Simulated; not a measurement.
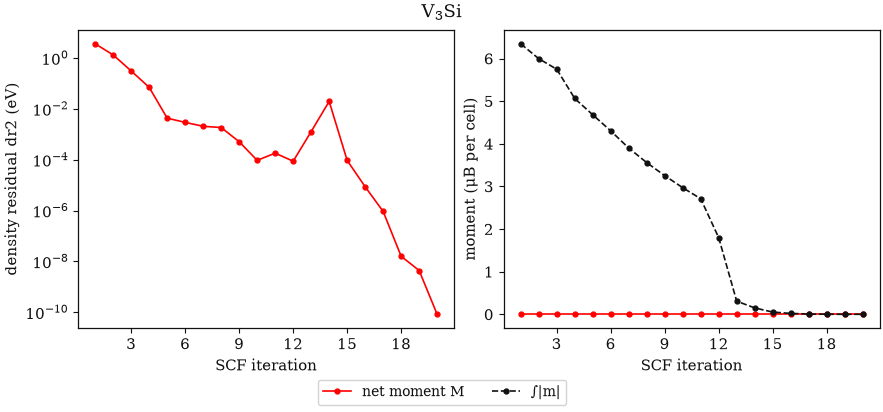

Figure. SCF iterations of a calculation: density residual dr2, magnetic moments. The run: V$_{3}$Si (Pm-3n, 8 atoms in the cell), by the program, DFT, PBE, PAW, plane waves, scalar-relativistic; cutoff 420 eV, 5×5×5 k-mesh, Fermi–Dirac smearing of 0.1 eV, collinear spins. Setting under test: opposed moments ↑↓↓↑↓↑, no search for lower states. dr2 is the charge part; the magnetisation has a residual of its own.

The run converged; it took 20 iterations. The residual falls unevenly and jumps up by a factor of two or more twice on the way down. The program keeps the magnetisation out of the quasi-Newton mixer until iteration 10 and then restarts the mixer with it. From the first spectrum the program read the system as a metal and chose the Kerker preconditioner. The program put off closing at iteration 18, as the moment had not settled. The residual starts near 4 and ends near 8 × 10⁻¹¹ eV. The net moment stays at 0.00 μB per cell. ∫|m| ends at 0.0 μB, so the magnetism dies out.

The run behind this (8 atoms in its input) needed 66 s on 2 threads of AMD EPYC (Zen 3), with a peak memory of 0.51 GiB. The command was `dft run input.yaml --threads 2 --pin off --max-ram 5120MiB --backend cpu --events-out ev --progress --plain --runs-dir out`. The host was shared, and the program was a development build.
